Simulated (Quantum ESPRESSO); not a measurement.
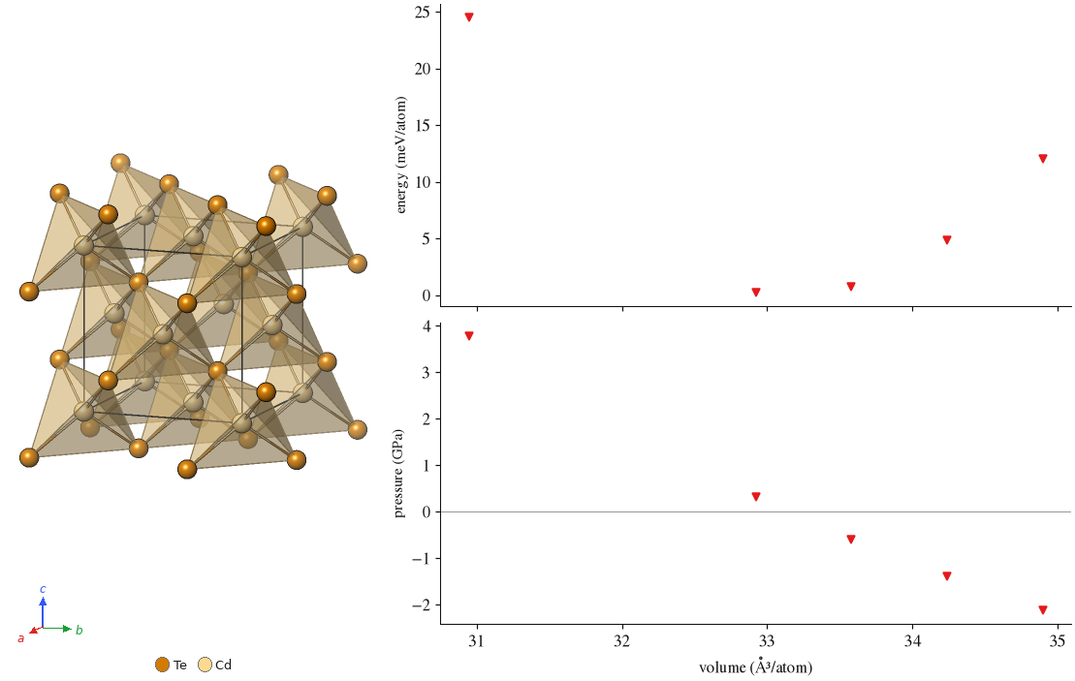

The figure shows the energy and pressure against volume for CdTe, space group F-43m (No. 216). The conventional cell is drawn beside the plot.

Structure:
```cif
data_structure
_symmetry_space_group_name_H-M 'P 1'
_symmetry_Int_Tables_number 1
_cell_length_a 4.5326
_cell_length_b 4.5326
_cell_length_c 4.5326
_cell_angle_alpha 60.000
_cell_angle_beta 60.000
_cell_angle_gamma 60.000
_cell_volume 65.84
loop_
_atom_site_label
_atom_site_type_symbol
_atom_site_fract_x
_atom_site_fract_y
_atom_site_fract_z
_atom_site_occupancy
Te1 Te 0.75000 0.75000 0.75000 1
Cd1 Cd 0.00000 0.00000 0.00000 1
```

How it was computed, with Quantum ESPRESSO 7.5: plane-wave DFT, no spin polarisation; energies at scaled volumes of the given cell, shape and fractions fixed, counted from the fit's minimum, third-order Birch-Murnaghan fit. Level: LDA.

- k mesh: 7×7×7
- occupations: Fermi–Dirac
- smearing width: 0.05 eV
- potentials: GBRV 1.5 LDA
- wave cutoff: 612.3 eV
- density cutoff: 4898 eV

The points at volume 31.61 Å³/atom and 32.26 Å³/atom are left out of the plot. What values does the calculation give there?

```
volume (Å³/atom)  energy (meV/atom)  pressure (GPa)
           31.61              11.57            2.49
           32.26               3.71            1.34
```

Time and hardware: the LDA equation of state behind this (2 atoms in its input) took 72 s on 2 MPI ranks of Arm Neoverse V2. Launch command: `OMP_NUM_THREADS=1 mpirun -n 2 pw.x -nk 2 -in pw.in > pw.out`. The host was shared, so the time is rough.
